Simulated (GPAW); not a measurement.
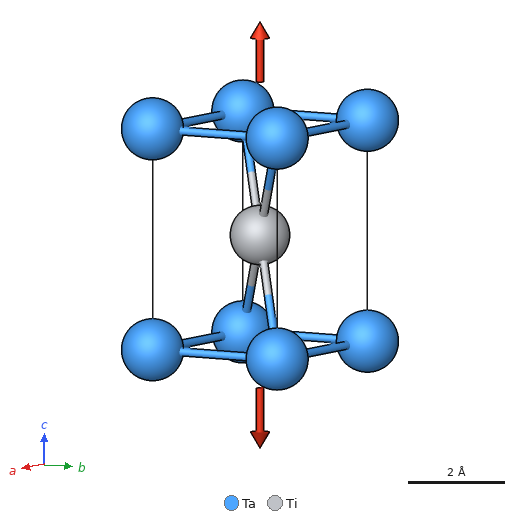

TaTi, space group Cmmm (No. 65). The run's cell of 2 atoms is drawn unstrained, with atoms on its boundary repeated; the arrows mark the Cartesian direction z (along c), along which it is stretched or compressed while the other dimensions are held. The atoms keep their fractional positions. The cell is a structure listed in the Materials Project. It needn't be the stable form of this composition.

Alike in all runs: GPAW 26.7.0; functional PBEsol; potentials PAW data sets generated in the run's folder for this functional; cutoff 600 eV; k mesh 9 × 9 × 5 on the run's cell of 2 atoms; occupations fermi-dirac, width 0.05 eV; no spin polarisation; no spin-orbit coupling. Stress is positive in compression.

| strain (%) | ΔE (meV/atom) | stress along z (GPa) | stress across, x (GPa) |
| --- | --- | --- | --- |
| −4 | -4.3 | 3.29 | 0.09 |
| −2 | ? | ? | ? |
| −1 | -4.8 | -3.54 | -3.58 |
| 0 | 0.0 | -5.76 | -4.60 |
| +1 | 7.2 | -7.74 | -5.61 |
| +2 | 16.3 | -9.36 | -6.68 |
| +4 | 39.5 | -12.65 | -8.68 |

### Fit the stress along the strain with a parabola, read off its slope at zero strain, and fill in the missing row.

The slope at zero strain is -199 GPa per unit strain, so the clamped-ion stiffness of this cell along z (C33 in these Cartesian axes) is about 200 GPa. The fit puts the stress at −2 % at -1.46 GPa. The run gave -1.33 GPa along, -2.44 GPa across and ΔE = -7.0 meV/atom.

### At which strain does the stress along the strained direction vanish?

Near −2.6 %: the cell as given is stretched along it at this level of theory (-5.8 GPa), so the energy is least there and not at zero.

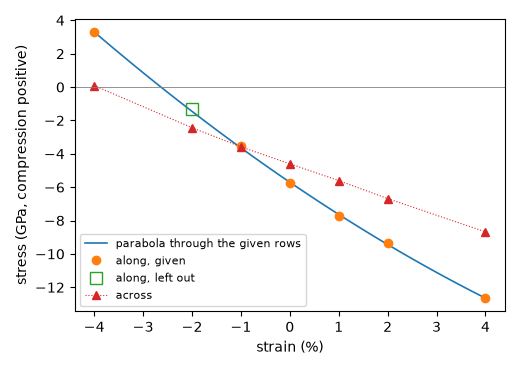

Stress against strain.

Caveat: the density grid can change from cell to cell, which puts small steps into energies and stress; the slope belongs to a cell under 6 GPa of tension, not to the crystal at rest; spin-orbit coupling is left out, which matters for Ta, if less for volumes and forces than for levels.

Run times: 7 timed runs behind this (PBEsol single point; inputs of 2 atoms) took 44 to 49 s of wall time each (median 47 s), on one thread of Arm Neoverse V1. The hosts were shared with other jobs.
